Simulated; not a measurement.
**Run report: Ta₂Si, geometry relaxation (part 1 of 2)**

System: Ta₂Si (I4/mcm, 6 atoms in the cell).
Method: DFT PBEsol, scalar-relativistic, plane waves, PAW, no spin polarisation.

The structure derives from a Materials Project entry. Figures and captions count atoms from 1; the log counts them from 0 in places.

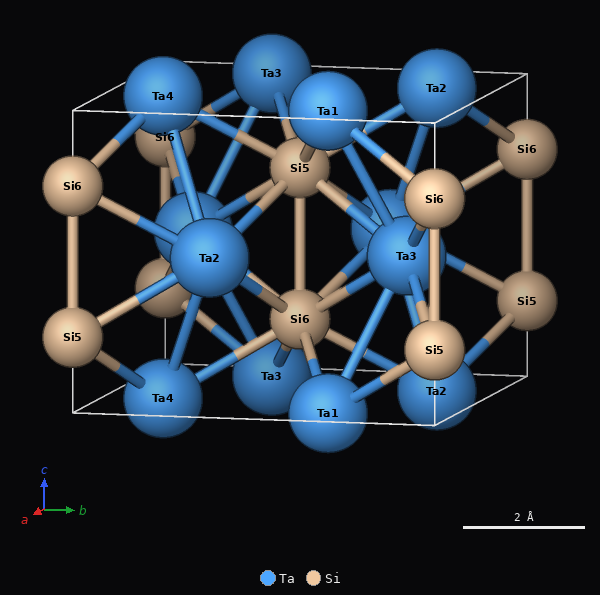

The input geometry (ball-and-stick view of the cell 2 times as large as that of the calculation, set on its symmetry axes, seen slightly off an axis; atoms are numbered from 1 in the order of the input). An atom can appear more than once, as a periodic image.

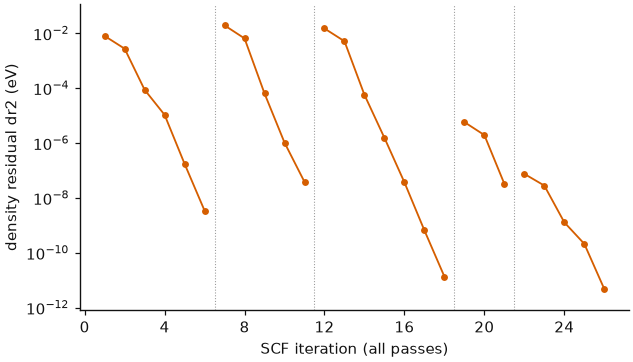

Convergence of the self-consistent field: density residual dr2 against the SCF iteration. The dotted lines part the SCF passes of the relaxation: geometry steps, rejected trials and re-solves on a re-selected basis. The 5 passes take 3 to 7 iterations each, 26 in all.

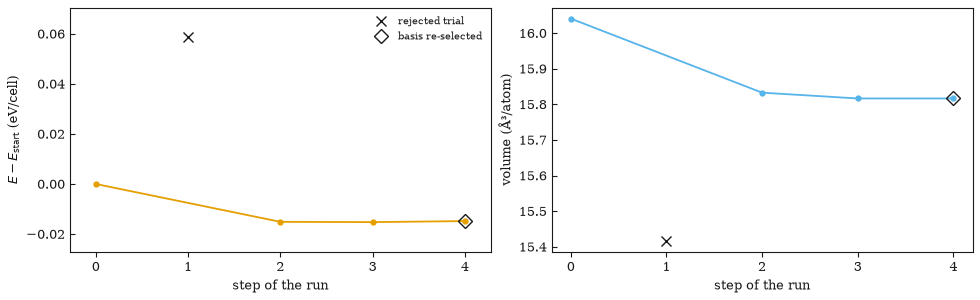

Progress of the relaxation, step by step (the first geometry is step 0 here and step 1 in the log).

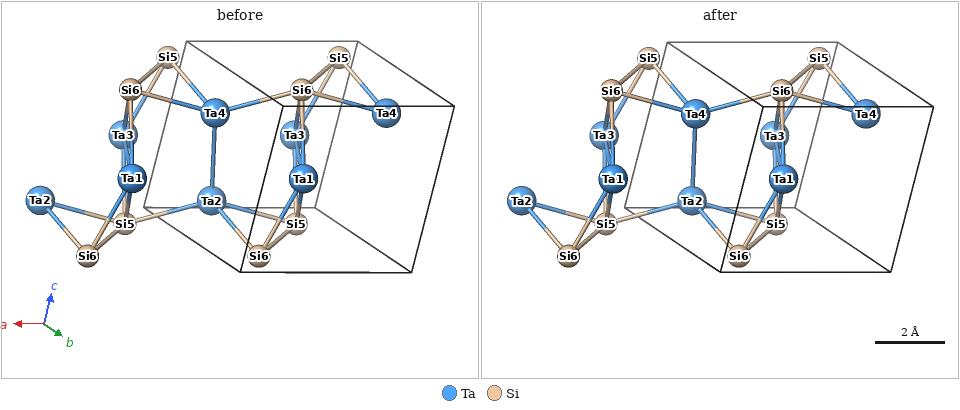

Before (left) and after (right) the relaxation, at one scale (ball-and-stick view of the cell of the calculation, repeated 2 × 1 × 1, seen at an oblique angle). Over 3 geometry steps the energy falls by 15.2 meV per cell of the calculation. Largest force component: 0.043 eV/Å at the start, 0.0011 eV/Å at the end. The pressure goes from −3.11 to −0.01 GPa. The line search rejected the trial step at point 1 (counted from 0) and went back. The largest moves relative to the cell, 0.005 Å, are those of Ta1, Ta2, Ta3 and Ta4. Si stays in place. The volume changes by −1.4 %, with a = b = c 5.044 → 5.018 Å (−0.5 %), α 104.5° → 104.6°, β 104.5° → 104.6°, γ 120.0° → 119.7°. Among the contacts that change: Ta1–Ta3 2.857 → 2.830 Å, Ta1–Si5 2.632 → 2.620 Å. The space group stays I4/mcm (No. 140). A last SCF at the same geometry on a re-selected plane-wave basis shifts the energy by +0.4 meV per cell of the calculation. (Atoms are counted from 1 in the order of the input.)

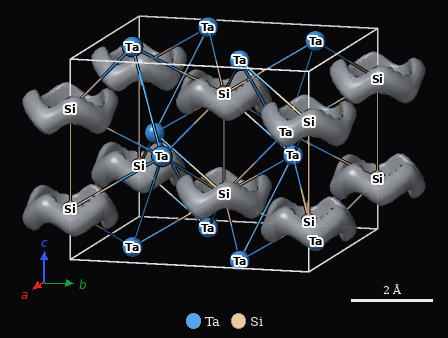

Isosurface of the ELF at 0.7 (grey), seen slightly off an axis. Only the valence region is drawn (cores and ρ < 0.01 e/Å³ removed). Sticks mark near contacts. The outline is the cell set on symmetry axes. Values along some short contacts: Si–Si (2.52 Å): the ELF peaks at about 0.65 between the atoms. Ta–Si (2.62 Å): the ELF is about 0.30 at the midpoint. The plotted fields are those of the smooth pseudo-waves, so they aren't physical inside the PAW spheres.

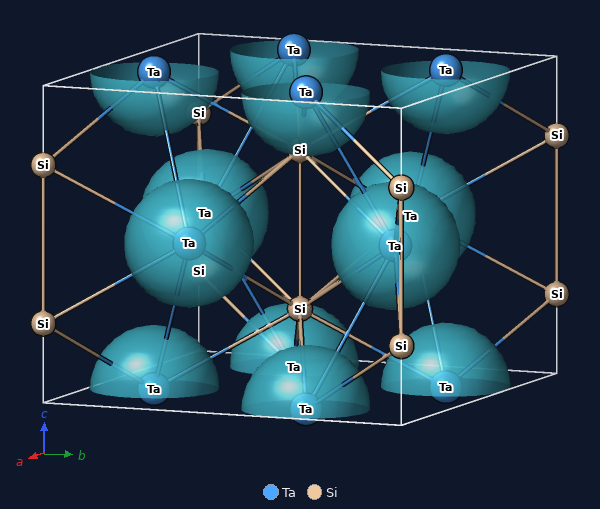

Isosurface of the valence pseudo-density at 0.6 e/Å³ (cyan), seen slightly off an axis. Sticks mark near contacts. The outline is the cell set on symmetry axes. At this value the density breaks into separate islands; it holds about 60 % of the electrons treated as valence (semicore included). It is pinched off along the Si–Si (2.52 Å), Ta–Si (2.62 Å), Ta–Ta (2.83 Å) and Ta–Ta (2.94 Å) contacts. On the grid the lowest density along these lines, outside the cores, is 0.39 e/Å³ (Si–Si, 2.52 Å), 0.36 e/Å³ (Ta–Si, 2.62 Å), 0.32 e/Å³ (Ta–Ta, 2.83 Å) and 0.3 e/Å³ (Ta–Ta, 2.94 Å).

These pictures come from the run below.

## Input file
```yaml
crystal:
  lattice:
    - [-3.0877629443, 3.0877629443, 2.5236412193]
    - [3.0877629443, -3.0877629443, 2.5236412193]
    - [3.0877629443, 3.0877629443, -2.5236412193]
  atoms:
    - { symbol: Ta, position: [0.66359321, 0.83640679, 0.5] }
    - { symbol: Ta, position: [0.83640679, 0.33640679, 0.17281358] }
    - { symbol: Ta, position: [0.33640679, 0.16359321, 0.5] }
    - { symbol: Ta, position: [0.16359321, 0.66359321, 0.82718642] }
    - { symbol: Si, position: [0.25, 0.25, 0.0] }
    - { symbol: Si, position: [0.75, 0.75, 0.0] }
basis:
  ecutwfc: 420
kpoints:
  mp_grid: { grid: [10, 10, 10] }
hamiltonian:
  xc: pbesol
scf:
  occupations: { method: gaussian, width: 0.1 }
output:
  forces: true
  stress: true
  eigenvalues: true
  write_density: true
  write_potential: true
  elf: true
  volumetric_format: npy
relax:
  adjacent_minimum: "off"
  f_tol: 0.005
  max_steps: 80
  cell: { stress_tol: 0.05 }
```

Run as:
```bash
dft run input.yaml --threads 1 --pin off --max-ram 2560MiB --backend cpu --events-out ev --progress --plain --runs-dir out
```

## What the program printed
```
Engine: dft, aarch64-unknown-linux-gnu
Pseudopotentials: kind: paw
Pseudopotential: Ta, paw, valence charge 13, recommended cutoff 420 eV (normal), Ta.paw
Pseudopotential: Si, paw, valence charge 4, recommended cutoff 420 eV (normal), Si.paw
Functional definition: PBEsol
  exchange = pbesol_x
  correlation = pbesol_c
Crystal: 6 atoms, lattice volume = 96.244 Å³
Basis set: ecut = 420 eV, 1945 PW (Γ), exchange–correlation on 72×72×72 points (8 copies of the dense FFT grid, shifted against one another)
Bands: 36, of which v1, the nominal top of the filled ones, is band 30 counted from 1 (29 counted from 0)
Symmetry: 16 space group operations
Space group: I4/mcm (ITA 140), of the structure as read, at distance tolerance 4.6e-5 Å
k-points: 102 of 1000
Non-local potential: Ta, projectors of the file, l = 0: 3, l = 1: 2, l = 2: 2, l = 3: 1
Non-local potential: Si, projectors of the file, l = 0: 2, l = 1: 2, l = 2: 2
PAW form: soft (Blöchl's): semilocal exchange-correlation on the pseudo side does not see the compensation charge
PAW frozen core: Ta, regenerated for the run's functional, and the local potential with it (the file was generated under x = pbe(κ = 0.804, μ = 0.2195149727645171), c = pbe(β = 0.06672455060314922))
PAW frozen core: Si, regenerated for the run's functional, and the local potential with it (the file was generated under x = pbe(κ = 0.804, μ = 0.2195149727645171), c = pbe(β = 0.06672455060314922))
PAW one-centre angular grid: Ta, 590 points (default); XC on 64 Gauss nodes
PAW one-centre angular grid: Si, 110 points (default); XC on 64 Gauss nodes
Initial density: superposition of atomic densities (neutral atoms: chi_scale 0, normalization atom), corrected by the library's trained network
Initial wavefunctions: pseudopotential atomic-orbital guess
Functional: x = pbesol(κ = 0.804, μ = 0.12345679012345678), c = pbesol(β = 0.046)
SCF iter   1: F=—  HF=-40472.615044 eV  |F-HF|=—  |Δ(HF+E_count)|=         —  Δρ=3.45e-3  dr2=8.05e-3  ethr=1.77e-3  ⟨swp⟩=5.6  Hψ=15482  notcnv=0
preconditioner: auto → Kerker (q_TF=auto, 2.522 Å⁻¹)  [metal: Δε(μ)=0.017 eV  Ē_g=5.434 eV  σ=0.100 eV  W_gap=0.09  n_scr=18 (ndim 8)  ℏωp=20.0 eV  f_vac=0.000  D(μ)=3.14/eV (n_scr^D=16)]
SCF iter   2: F=—  HF=-40472.614046 eV  |F-HF|=—  |Δ(HF+E_count)|=   9.98e-4  Δρ=2.08e-3  dr2=2.77e-3  ethr=1.34e-5  ⟨swp⟩=2.2  Hψ=6263  notcnv=0  defer=1
SCF iter   3: F=—  HF=-40472.613666 eV  |F-HF|=—  |Δ(HF+E_count)|=   3.79e-4  Δρ=2.52e-4  dr2=8.78e-5  ethr=4.61e-6  ⟨swp⟩=2.0  Hψ=4980  notcnv=0  defer=1
SCF iter   4: F=—  HF=-40472.613653 eV  |F-HF|=—  |Δ(HF+E_count)|=   1.33e-5  Δρ=9.58e-5  dr2=1.07e-5  ethr=1.46e-7  ⟨swp⟩=2.0  Hψ=4892  notcnv=0  defer=1
SCF iter   5: F=—  HF=-40472.613651 eV  |F-HF|=—  |Δ(HF+E_count)|=   2.39e-6  Δρ=1.20e-5  dr2=1.75e-7  ethr=1.78e-8  ⟨swp⟩=2.0  Hψ=5015  notcnv=0  defer=1
SCF iter   6: F=-40472.613651 eV  HF=-40472.613651 eV  |F-HF|=1.29e-9  |Δ(HF+E_count)|=   2.87e-8  Δρ=2.02e-6  dr2=3.44e-9  ethr=1.67e-10  ⟨swp⟩=12.8  Hψ=25439  notcnv=0
SCF 1 converged in 6 iterations: F = -40472.613651 eV  dr2 = 3.44e-9
  greatest PAW one-centre occupation: 1.000 electrons in one spin orbital (limit 2), on the Ta atom at site 3 (counted from 0), in its partial waves of l = 0
relax step   1: F+E_penalty+E_count = -40472.61365072 eV  Δ(F+E_penalty+E_count) = +0.000e0 eV  max|allowed force component| = 4.257e-2 eV/Å  Δτ_max = 0.0000 Å  P = -3.107 GPa  Ω = 96.244 Å³  (6 SCF iters, dr2 threshold 1.00e-7 eV, accepted)
Crystal: 6 atoms, lattice volume = 92.504 Å³
Basis set: ecut = 420 eV, 1833 PW (Γ), exchange–correlation on 72×72×72 points (8 copies of the dense FFT grid, shifted against one another)
Initial density: handed on by an earlier stage of this run
Initial wavefunctions: those handed on with the density
iter 1 solved again at ethr=3.10e-5 eV; its pass at ethr=3.10e-3 eV (dr2=1.86e-2 eV) is discarded
SCF iter   1: F=—  HF=-40472.559728 eV  |F-HF|=—  |Δ(HF+E_count)|=         —  Δρ=4.46e-3  dr2=1.96e-2  ethr=3.10e-5  ⟨swp⟩=1.1  Hψ=19439  notcnv=0
preconditioner: auto → Kerker (q_TF=auto, 2.538 Å⁻¹)  [metal: Δε(μ)=0.009 eV  Ē_g=5.574 eV  σ=0.100 eV  W_gap=0.05  n_scr=18 (ndim 8)  ℏωp=20.4 eV  f_vac=0.000  D(μ)=3.47/eV (n_scr^D=18)]
SCF iter   2: F=—  HF=-40472.556642 eV  |F-HF|=—  |Δ(HF+E_count)|=   3.09e-3  Δρ=2.52e-3  dr2=6.56e-3  ethr=3.10e-5  ⟨swp⟩=1.0  Hψ=3672  notcnv=0
SCF iter   3: F=—  HF=-40472.554978 eV  |F-HF|=—  |Δ(HF+E_count)|=   1.66e-3  Δρ=2.66e-4  dr2=6.43e-5  ethr=1.09e-5  ⟨swp⟩=2.0  Hψ=4659  notcnv=0
SCF iter   4: F=—  HF=-40472.554969 eV  |F-HF|=—  |Δ(HF+E_count)|=   9.57e-6  Δρ=3.54e-5  dr2=1.04e-6  ethr=1.07e-7  ⟨swp⟩=2.3  Hψ=5737  notcnv=0
SCF iter   5: F=-40472.554969 eV  HF=-40472.554969 eV  |F-HF|=1.32e-8  |Δ(HF+E_count)|=   9.33e-8  Δρ=7.03e-6  dr2=3.84e-8  ethr=1.00e-9  ⟨swp⟩=11.3  Hψ=27502  notcnv=0
SCF 2 converged in 5 iterations: F = -40472.554969 eV  dr2 = 3.84e-8
relax step   2: F+E_penalty+E_count = -40472.55496861 eV  Δ(F+E_penalty+E_count) = +5.868e-2 eV  max|allowed force component| = 3.835e-1 eV/Å  Δτ_max = 0.0335 Å  P = +5.944 GPa  Ω = 92.504 Å³  energy of the carried Pulay correction = +1.247e-3 eV  (5 SCF iters, dr2 threshold 6.00e-7 eV, rejected (line search))
Crystal: 6 atoms, lattice volume = 94.997 Å³
Basis set: ecut = 420 eV, 1881 PW (Γ), exchange–correlation on 72×72×72 points (8 copies of the dense FFT grid, shifted against one another)
iter 1 solved again at ethr=2.62e-5 eV; its pass at ethr=3.10e-3 eV (dr2=1.57e-2 eV) is discarded
SCF iter   1: F=—  HF=-40472.632422 eV  |F-HF|=—  |Δ(HF+E_count)|=         —  Δρ=3.61e-3  dr2=1.51e-2  ethr=2.62e-5  ⟨swp⟩=1.1  Hψ=19137  notcnv=0
preconditioner: auto → Kerker (q_TF=auto, 2.527 Å⁻¹)  [metal: Δε(μ)=0.014 eV  Ē_g=5.492 eV  σ=0.100 eV  W_gap=0.08  n_scr=18 (ndim 8)  ℏωp=20.2 eV  f_vac=0.000  D(μ)=3.16/eV (n_scr^D=16)]
SCF iter   2: F=—  HF=-40472.630103 eV  |F-HF|=—  |Δ(HF+E_count)|=   2.32e-3  Δρ=2.06e-3  dr2=5.17e-3  ethr=2.51e-5  ⟨swp⟩=1.0  Hψ=3674  notcnv=0
SCF iter   3: F=—  HF=-40472.628783 eV  |F-HF|=—  |Δ(HF+E_count)|=   1.32e-3  Δρ=2.26e-4  dr2=5.73e-5  ethr=8.62e-6  ⟨swp⟩=2.0  Hψ=4679  notcnv=0
SCF iter   4: F=—  HF=-40472.628776 eV  |F-HF|=—  |Δ(HF+E_count)|=   7.92e-6  Δρ=4.09e-5  dr2=1.55e-6  ethr=9.54e-8  ⟨swp⟩=2.1  Hψ=5224  notcnv=0
SCF iter   5: F=—  HF=-40472.628774 eV  |F-HF|=—  |Δ(HF+E_count)|=   1.51e-6  Δρ=6.74e-6  dr2=3.70e-8  ethr=2.59e-9  ⟨swp⟩=2.0  Hψ=5181  notcnv=0
SCF iter   6: F=—  HF=-40472.628774 eV  |F-HF|=—  |Δ(HF+E_count)|=   6.52e-9  Δρ=1.04e-6  dr2=6.55e-10  ethr=6.17e-11  ⟨swp⟩=2.2  Hψ=5469  notcnv=0
SCF iter   7: F=-40472.628774 eV  HF=-40472.628774 eV  |F-HF|=7.28e-12  |Δ(HF+E_count)|=  9.46e-11  Δρ=1.43e-7  dr2=1.36e-11  ethr=1.00e-12  ⟨swp⟩=7.5  Hψ=19524  notcnv=0
SCF 3 converged in 7 iterations: F = -40472.628774 eV  dr2 = 1.36e-11
```

Time and hardware: a run of the PBEsol cell relaxation behind this (6 atoms in its input) took 2.1 min of wall time on one thread of Arm Neoverse V1, with a peak memory of 0.51 GiB. The host was shared with other jobs. The program was a development build.
